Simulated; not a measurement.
Geometry relaxation of CdSnAs2 (part 1 of 2)

System: CdSnAs2 (8 atoms in the cell).
Method: DFT PBE, scalar-relativistic, plane waves, PAW, no spin polarisation.

The structure derives from a Materials Project entry. Figures and captions count atoms from 1; the log counts them from 0 in places.

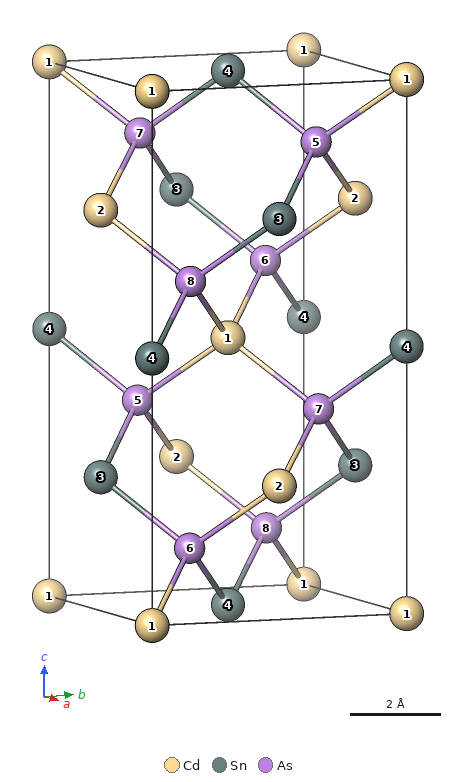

The starting structure (ball-and-stick view of the cell 2 times as large as that of the calculation, set on its symmetry axes, seen slightly off an axis; atoms are numbered from 1 in the order of the input). Near neighbours in the crystal (not all of them lie inside the picture): Cd has 4 As at 2.66 Å; Sn has 4 As at 2.63 Å; As has 2 Cd at 2.66 Å and 2 Sn at 2.63 Å.

Input file
```yaml
crystal:
  lattice:
    - [-3.0730450726, 3.0730450726, 6.021164528]
    - [3.0730450726, -3.0730450726, 6.021164528]
    - [3.0730450726, 3.0730450726, -6.021164528]
  atoms:
    - { symbol: Cd, position: [0.0, 0.0, 0.0] }
    - { symbol: Cd, position: [0.75, 0.25, 0.5] }
    - { symbol: Sn, position: [0.25, 0.75, 0.5] }
    - { symbol: Sn, position: [0.5, 0.5, 0.0] }
    - { symbol: As, position: [0.62035859, 0.625, 0.49535859] }
    - { symbol: As, position: [0.375, 0.87035859, 0.99535859] }
    - { symbol: As, position: [0.12964141, 0.125, 0.50464141] }
    - { symbol: As, position: [0.875, 0.37964141, 0.00464141] }
basis:
  ecutwfc: 420
kpoints:
  mp_grid: { grid: [8, 8, 8] }
hamiltonian:
  xc: pbe
scf:
  occupations: { method: gaussian, width: 0.01 }
output:
  forces: true
  stress: true
  eigenvalues: true
  write_density: true
  write_potential: true
  elf: true
  volumetric_format: npy
relax:
  adjacent_minimum: "off"
  f_tol: 0.005
  max_steps: 80
  cell: { stress_tol: 0.05 }
```

Launched with:
```bash
dft run input.yaml --threads 8 --pin off --max-ram 22528MiB --backend cpu --events-out ev --progress --plain --runs-dir out
```

What the program printed
```
Engine: dft, aarch64-unknown-linux-gnu
Pseudopotentials: kind: paw
Pseudopotential: Cd, paw, valence charge 20, recommended cutoff 420 eV (normal), Cd.paw
Pseudopotential: Sn, paw, valence charge 14, recommended cutoff 420 eV (normal), Sn.paw
Pseudopotential: As, paw, valence charge 15, recommended cutoff 420 eV (normal), As.paw
Functional definition: PBE
  parameter kappa = 0.804
  parameter beta = 0.06672455060314922
  exchange = pbe_x(kappa = kappa, mu = beta*pi^2/3)
  correlation = pbe_c(beta = beta)
Crystal: 8 atoms, lattice volume = 227.446 Å³
Basis set: ecut = 420 eV, 4445 PW (Γ), exchange–correlation on 100×100×100 points (8 copies of the dense FFT grid, shifted against one another)
Bands: 77, of which v1, the nominal top of the filled ones, is band 64 counted from 1 (63 counted from 0)
Symmetry: 8 space group operations
Space group: I-42d (ITA 122), of the structure as read, at distance tolerance 6.1e-5 Å
k-points: 59 of 512 (time reversal used)
Non-local potential: Cd, projectors of the file, l = 0: 3, l = 1: 2, l = 2: 2, l = 3: 1
Non-local potential: Sn, projectors of the file, l = 0: 2, l = 1: 2, l = 2: 2, l = 3: 2
Non-local potential: As, projectors of the file, l = 0: 2, l = 1: 2, l = 2: 3, l = 3: 1
PAW form: soft (Blöchl's): semilocal exchange-correlation on the pseudo side does not see the compensation charge
PAW one-centre angular grid: Cd, 590 points (default); XC on 64 Gauss nodes
PAW one-centre angular grid: Sn, 590 points (default); XC on 64 Gauss nodes
PAW one-centre angular grid: As, 590 points (default); XC on 64 Gauss nodes
Initial density: superposition of atomic densities (neutral atoms: chi_scale 0, normalization atom), corrected by the library's trained network
Initial wavefunctions: pseudopotential atomic-orbital guess
Functional: x = pbe(κ = 0.804, μ = 0.2195149727645171), c = pbe(β = 0.06672455060314922)
SCF iter   1: F=—  HF=-47982.923264 eV  |F-HF|=—  |Δ(HF+E_count)|=         —  Δρ=1.21e-3  dr2=6.47e-3  ethr=1.77e-3  ⟨swp⟩=6.1  Hψ=17073  notcnv=0  defer=28
preconditioner: auto → Resta (q_TF=auto, 2.479 Å⁻¹)  ε∞=3.1  [insulator: Δε(μ)=0.109 eV  Ē_g=14.343 eV  σ=0.010 eV  W_gap=1.00  n_scr=60 (ndim 8)  ℏωp=20.9 eV  f_vac=0.138  D(μ)=0.00/eV (n_scr^D=0)  ε∞_Penn≈3.1]
SCF iter   2: F=—  HF=-47982.922345 eV  |F-HF|=—  |Δ(HF+E_count)|=   9.20e-4  Δρ=5.14e-4  dr2=1.01e-3  ethr=5.06e-6  ⟨swp⟩=2.6  Hψ=7192  notcnv=0  defer=441
SCF iter   3: F=—  HF=-47982.922454 eV  |F-HF|=—  |Δ(HF+E_count)|=   1.09e-4  Δρ=2.02e-4  dr2=1.70e-4  ethr=7.88e-7  ⟨swp⟩=2.8  Hψ=7421  notcnv=0  defer=441
SCF iter   4: F=—  HF=-47982.922542 eV  |F-HF|=—  |Δ(HF+E_count)|=   8.85e-5  Δρ=7.43e-5  dr2=2.19e-5  ethr=1.33e-7  ⟨swp⟩=2.0  Hψ=6238  notcnv=0  defer=441
SCF iter   5: F=—  HF=-47982.922553 eV  |F-HF|=—  |Δ(HF+E_count)|=   1.08e-5  Δρ=2.53e-5  dr2=2.69e-6  ethr=1.71e-8  ⟨swp⟩=2.0  Hψ=7406  notcnv=0  defer=441
SCF iter   6: F=—  HF=-47982.922557 eV  |F-HF|=—  |Δ(HF+E_count)|=   3.62e-6  Δρ=8.58e-6  dr2=1.61e-7  ethr=2.10e-9  ⟨swp⟩=2.0  Hψ=7406  notcnv=0  defer=441
SCF iter   7: F=-47982.922557 eV  HF=-47982.922557 eV  |F-HF|=2.16e-8  |Δ(HF+E_count)|=   4.23e-7  Δρ=2.20e-6  dr2=1.08e-8  ethr=7.81e-11  ⟨swp⟩=14.5  Hψ=32361  notcnv=0
SCF 1 converged in 7 iterations: F = -47982.922557 eV  dr2 = 1.08e-8
  greatest PAW one-centre occupation: 1.000 electrons in one spin orbital (limit 2), on the Cd atom at site 1 (counted from 0), in its partial waves of l = 0
relax step   1: F+E_penalty+E_count = -47982.92255716 eV  Δ(F+E_penalty+E_count) = +0.000e0 eV  max|allowed force component| = 1.265e-1 eV/Å  Δτ_max = 0.0000 Å  P = +1.791 GPa  Ω = 227.446 Å³  (7 SCF iters, dr2 threshold 1.00e-7 eV, accepted)
Crystal: 8 atoms, lattice volume = 239.286 Å³
Basis set: ecut = 420 eV, 4709 PW (Γ), exchange–correlation on 100×100×100 points (8 copies of the dense FFT grid, shifted against one another)
Initial density: handed on by an earlier stage of this run
Initial wavefunctions: those handed on with the density
iter 1 solved again at ethr=7.84e-6 eV; its pass at ethr=3.10e-3 eV (dr2=1.00e-2 eV) is discarded
SCF iter   1: F=—  HF=-47982.952217 eV  |F-HF|=—  |Δ(HF+E_count)|=         —  Δρ=1.80e-3  dr2=1.03e-2  ethr=7.84e-6  ⟨swp⟩=3.8  Hψ=23028  notcnv=0
preconditioner: auto → Resta (q_TF=auto, 2.458 Å⁻¹)  ε∞=3.1  [insulator: Δε(μ)=0.101 eV  Ē_g=14.126 eV  σ=0.010 eV  W_gap=1.00  n_scr=60 (ndim 8)  ℏωp=20.4 eV  f_vac=0.155  D(μ)=0.00/eV (n_scr^D=0)  ε∞_Penn≈3.1]
SCF iter   2: F=—  HF=-47982.951157 eV  |F-HF|=—  |Δ(HF+E_count)|=   1.06e-3  Δρ=9.91e-4  dr2=2.68e-3  ethr=7.84e-6  ⟨swp⟩=2.2  Hψ=5731  notcnv=0
SCF iter   3: F=—  HF=-47982.951517 eV  |F-HF|=—  |Δ(HF+E_count)|=   3.61e-4  Δρ=2.47e-4  dr2=2.48e-4  ethr=2.09e-6  ⟨swp⟩=2.6  Hψ=8333  notcnv=0
SCF iter   4: F=—  HF=-47982.951580 eV  |F-HF|=—  |Δ(HF+E_count)|=   6.29e-5  Δρ=9.66e-5  dr2=3.52e-5  ethr=1.94e-7  ⟨swp⟩=2.0  Hψ=7847  notcnv=0
SCF iter   5: F=—  HF=-47982.951622 eV  |F-HF|=—  |Δ(HF+E_count)|=   4.15e-5  Δρ=3.67e-5  dr2=4.10e-6  ethr=2.75e-8  ⟨swp⟩=2.0  Hψ=7847  notcnv=0
SCF iter   6: F=-47982.951632 eV  HF=-47982.951632 eV  |F-HF|=4.71e-7  |Δ(HF+E_count)|=   1.01e-5  Δρ=1.19e-5  dr2=3.15e-7  ethr=6.25e-10  ⟨swp⟩=12.7  Hψ=41876  notcnv=0
SCF 2 converged in 6 iterations: F = -47982.951632 eV  dr2 = 3.15e-7
  greatest PAW one-centre occupation: 1.000 electrons in one spin orbital (limit 2), on the Cd atom at site 0 (counted from 0), in its partial waves of l = 0
relax step   2: F+E_penalty+E_count = -47982.95163208 eV  Δ(F+E_penalty+E_count) = -2.907e-2 eV  max|allowed force component| = 1.113e-1 eV/Å  Δτ_max = 0.0219 Å  P = -0.813 GPa  Ω = 239.286 Å³  energy of the carried Pulay correction = -2.554e-3 eV  (6 SCF iters, dr2 threshold 8.00e-7 eV, accepted)
Crystal: 8 atoms, lattice volume = 235.603 Å³
Basis set: ecut = 420 eV, 4629 PW (Γ), exchange–correlation on 100×100×100 points (8 copies of the dense FFT grid, shifted against one another)
iter 1 solved again at ethr=9.57e-7 eV; its pass at ethr=3.10e-3 eV (dr2=1.23e-3 eV) is discarded
SCF iter   1: F=—  HF=-47982.965634 eV  |F-HF|=—  |Δ(HF+E_count)|=         —  Δρ=6.97e-4  dr2=1.24e-3  ethr=9.57e-7  ⟨swp⟩=3.7  Hψ=20140  notcnv=0
preconditioner: auto → Resta (q_TF=auto, 2.465 Å⁻¹)  ε∞=3.1  [insulator: Δε(μ)=0.101 eV  Ē_g=14.187 eV  σ=0.010 eV  W_gap=1.00  n_scr=60 (ndim 8)  ℏωp=20.5 eV  f_vac=0.142  D(μ)=0.00/eV (n_scr^D=0)  ε∞_Penn≈3.1]
SCF iter   2: F=—  HF=-47982.965489 eV  |F-HF|=—  |Δ(HF+E_count)|=   1.45e-4  Δρ=3.79e-4  dr2=3.12e-4  ethr=9.57e-7  ⟨swp⟩=2.0  Hψ=5245  notcnv=0
SCF iter   3: F=—  HF=-47982.965494 eV  |F-HF|=—  |Δ(HF+E_count)|=   4.82e-6  Δρ=8.65e-5  dr2=2.56e-5  ethr=2.44e-7  ⟨swp⟩=2.0  Hψ=7854  notcnv=0
SCF iter   4: F=—  HF=-47982.965496 eV  |F-HF|=—  |Δ(HF+E_count)|=   2.65e-6  Δρ=3.28e-5  dr2=3.51e-6  ethr=2.00e-8  ⟨swp⟩=2.0  Hψ=7847  notcnv=0
SCF iter   5: F=-47982.965501 eV  HF=-47982.965500 eV  |F-HF|=7.83e-7  |Δ(HF+E_count)|=   3.52e-6  Δρ=1.16e-5  dr2=4.48e-7  ethr=6.25e-10  ⟨swp⟩=11.2  Hψ=39089  notcnv=0
SCF 3 converged in 5 iterations: F = -47982.965501 eV  dr2 = 4.48e-7
relax step   3: F+E_penalty+E_count = -47982.96550054 eV  Δ(F+E_penalty+E_count) = -1.387e-2 eV  max|allowed force component| = 2.742e-3 eV/Å  Δτ_max = 0.0123 Å  P = -0.064 GPa  Ω = 235.603 Å³  energy of the carried Pulay correction = -1.774e-3 eV  (5 SCF iters, dr2 threshold 8.00e-7 eV, accepted)
Crystal: 8 atoms, lattice volume = 235.232 Å³
Basis set: ecut = 420 eV, 4621 PW (Γ), exchange–correlation on 100×100×100 points (8 copies of the dense FFT grid, shifted against one another)
iter 1 solved again at ethr=1.52e-8 eV; its pass at ethr=3.10e-3 eV (dr2=1.95e-5 eV) is discarded
SCF iter   1: F=—  HF=-47982.965658 eV  |F-HF|=—  |Δ(HF+E_count)|=         —  Δρ=6.85e-5  dr2=1.28e-5  ethr=1.52e-8  ⟨swp⟩=3.0  Hψ=18702  notcnv=0
preconditioner: auto → Resta (q_TF=auto, 2.465 Å⁻¹)  ε∞=3.1  [insulator: Δε(μ)=0.101 eV  Ē_g=14.194 eV  σ=0.010 eV  W_gap=1.00  n_scr=60 (ndim 8)  ℏωp=20.5 eV  f_vac=0.143  D(μ)=0.00/eV (n_scr^D=0)  ε∞_Penn≈3.1]
SCF iter   2: F=—  HF=-47982.965649 eV  |F-HF|=—  |Δ(HF+E_count)|=   8.21e-6  Δρ=3.84e-5  dr2=4.43e-6  ethr=1.00e-8  ⟨swp⟩=1.0  Hψ=4543  notcnv=0
SCF iter   3: F=—  HF=-47982.965651 eV  |F-HF|=—  |Δ(HF+E_count)|=   1.37e-6  Δρ=8.76e-6  dr2=2.94e-7  ethr=3.46e-9  ⟨swp⟩=2.0  Hψ=6077  notcnv=0
SCF iter   4: F=—  HF=-47982.965651 eV  |F-HF|=—  |Δ(HF+E_count)|=   1.80e-7  Δρ=4.04e-6  dr2=5.45e-8  ethr=2.30e-10  ⟨swp⟩=2.0  Hψ=7847  notcnv=0
SCF iter   5: F=-47982.965651 eV  HF=-47982.965651 eV  |F-HF|=8.48e-9  |Δ(HF+E_count)|=   8.72e-8  Δρ=1.34e-6  dr2=5.43e-9  ethr=1.12e-11  ⟨swp⟩=8.1  Hψ=25252  notcnv=0
SCF 4 converged in 5 iterations: F = -47982.965651 eV  dr2 = 5.43e-9
relax step   4: F+E_penalty+E_count = -47982.96565094 eV  Δ(F+E_penalty+E_count) = -1.504e-4 eV  max|allowed force component| = 2.371e-3 eV/Å  Δτ_max = 0.0008 Å  P = +0.008 GPa  Ω = 235.232 Å³  energy of the carried Pulay correction = -1.694e-3 eV  (5 SCF iters, dr2 threshold 1.43e-8 eV, accepted)
Basis set: ecut = 420 eV, 4621 PW (Γ), exchange–correlation on 108×108×108 points (8 copies of the dense FFT grid, shifted against one another)
Initial wavefunctions: pseudopotential atomic-orbital guess (no wavefunctions were taken with the density)
iter 1 solved again at ethr=8.88e-8 eV; its pass at ethr=3.10e-3 eV (dr2=1.14e-4 eV) is discarded
SCF iter   1: F=—  HF=-47982.967311 eV  |F-HF|=—  |Δ(HF+E_count)|=         —  Δρ=5.31e-5  dr2=1.07e-6  ethr=8.88e-8  ⟨swp⟩=4.0  Hψ=28830  notcnv=0
preconditioner: auto → Resta (q_TF=auto, 2.465 Å⁻¹)  ε∞=3.1  [insulator: Δε(μ)=0.101 eV  Ē_g=14.194 eV  σ=0.010 eV  W_gap=1.00  n_scr=60 (ndim 8)  ℏωp=20.5 eV  f_vac=0.145  D(μ)=0.00/eV (n_scr^D=0)  ε∞_Penn≈3.1]
SCF iter   2: F=—  HF=-47982.967323 eV  |F-HF|=—  |Δ(HF+E_count)|=   1.16e-5  Δρ=2.59e-5  dr2=3.30e-7  ethr=8.34e-10  ⟨swp⟩=2.0  Hψ=8103  notcnv=0
SCF iter   3: F=—  HF=-47982.967328 eV  |F-HF|=—  |Δ(HF+E_count)|=   5.18e-6  Δρ=7.93e-6  dr2=2.89e-8  ethr=2.58e-10  ⟨swp⟩=2.0  Hψ=6067  notcnv=0
SCF iter   4: F=—  HF=-47982.967329 eV  |F-HF|=—  |Δ(HF+E_count)|=   4.10e-7  Δρ=7.54e-7  dr2=7.21e-10  ethr=2.26e-11  ⟨swp⟩=2.7  Hψ=7974  notcnv=0
SCF iter   5: F=—  HF=-47982.967329 eV  |F-HF|=—  |Δ(HF+E_count)|=  4.07e-10  Δρ=2.84e-7  dr2=1.03e-10  ethr=1.00e-12  ⟨swp⟩=6.8  Hψ=21104  notcnv=0
SCF iter   6: F=-47982.967329 eV  HF=-47982.967329 eV  |F-HF|=7.28e-12  |Δ(HF+E_count)|=  2.18e-10  Δρ=1.06e-7  dr2=2.61e-11  ethr=1.00e-12  ⟨swp⟩=6.0  Hψ=19200  notcnv=0
SCF 5 converged in 6 iterations: F = -47982.967329 eV  dr2 = 2.61e-11
relax step   5: F+E_penalty+E_count = -47982.96732862 eV  Δ(F+E_penalty+E_count) = -1.678e-3 eV  max|allowed force component| = 2.553e-3 eV/Å  Δτ_max = 0.0000 Å  P = +0.006 GPa  Ω = 235.232 Å³  stress off target by 9.72e-3 GPa  SCF on the basis re-selected at this cell (its energy is not comparable with the rows above)  (6 SCF iters)
```

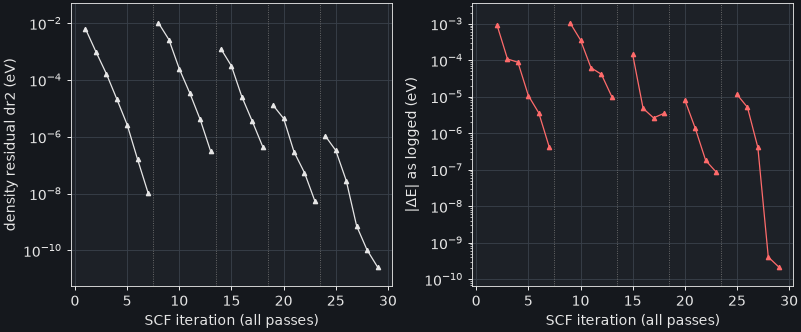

Convergence of the self-consistent field: density residual dr2 and size of the energy change against the SCF iteration. The dotted lines part the SCF passes of the relaxation: geometry steps, rejected trials and re-solves on a re-selected basis. The 5 passes take 5 to 7 iterations each, 29 in all.

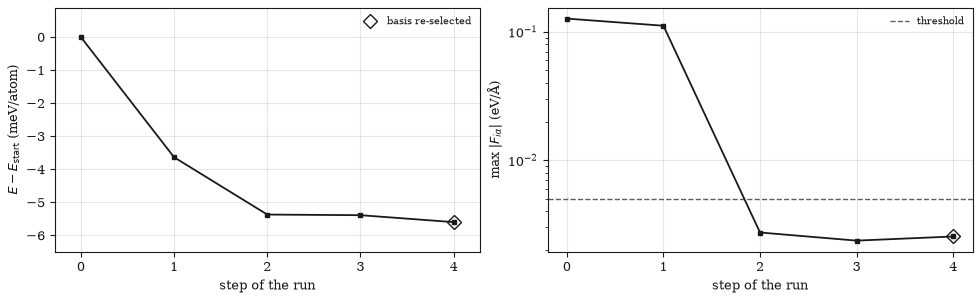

Progress of the relaxation, step by step (the first geometry is step 0 here and step 1 in the log).

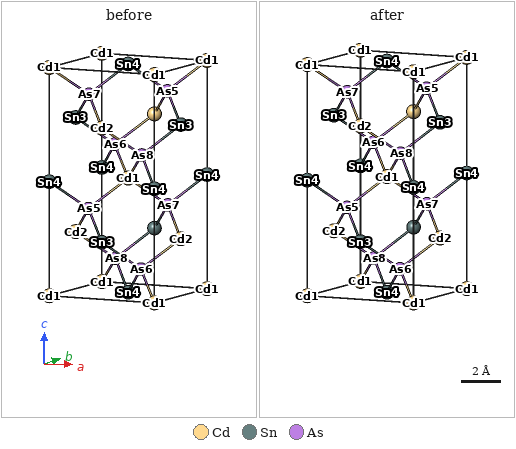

Before (left) and after (right) the relaxation, at one scale (ball-and-stick view of the cell 2 times as large as that of the calculation, set on its symmetry axes, seen at an oblique angle). The largest moves relative to the cell, 0.010 Å, are those of As5, As6, As7 and As8. Cd and Sn stay in place. The volume changes by +3.4 %, with a = b 6.146 → 6.211 Å (+1.1 %), c 12.042 → 12.196 Å (+1.3 %). Distances before and after: Sn3–As5 2.627 → 2.663 Å, Cd1–As5 2.660 → 2.684 Å. The space group stays I-42d (No. 122). After 3 geometry steps the energy has fallen by 5.4 meV per atom. Largest force component: 0.13 eV/Å at the start, 0.0026 eV/Å at the end. Pressure: 1.79 GPa at the start and 0.01 GPa at the end. A last SCF at the same geometry on a re-selected plane-wave basis shifts the energy by −0.2 meV per atom. (Atoms are counted from 1 in the order of the input.)

```
basis re-selected at this cell: Δ(F+E_penalty+E_count) = -1.678e-3 eV, ΔP = -0.001 GPa vs the last step (what re-selecting the basis moved, of the pressure what is left beyond the Pulay correction that the steps carried, after the strain that the cell walked since its last selection, with what the two solves' SCF thresholds leave and, on support functions, any second-order correction that the steps lacked; it is no measure of the basis error at this ecutwfc). The dense FFT grid was sized anew with the basis: this SCF ran on 54×54×54 points, the steps before it on 50×50×50, so part of this shift can come from that change (see relax.cell in the input reference). This SCF's stress stands 9.72e-3 GPa from its target on what of the cell is left free (relax.cell.stress_tol is 5.00e-2 GPa) and its largest allowed force component is 2.55e-3 eV/Å (relax.f_tol is 5.00e-3 eV/Å): within both
SCF converged after 6 iterations
Free energy (F): -47982.967329 eV
Harris-Foulkes:  -47982.967329 eV  (|F-HF|=7.28e-12)
Internal energy: -47982.967329 eV  (E = F + TS)
E sigma→0 (E₀):  -47982.967329 eV
Fermi energy:    7.655127 eV
```

Timing: the PBE cell relaxation behind this (8 atoms in its input) needed 89 s of wall time on 8 threads of Arm Neoverse V1, with a peak memory of 1.5 GiB. The host was shared, and the program was a development build.
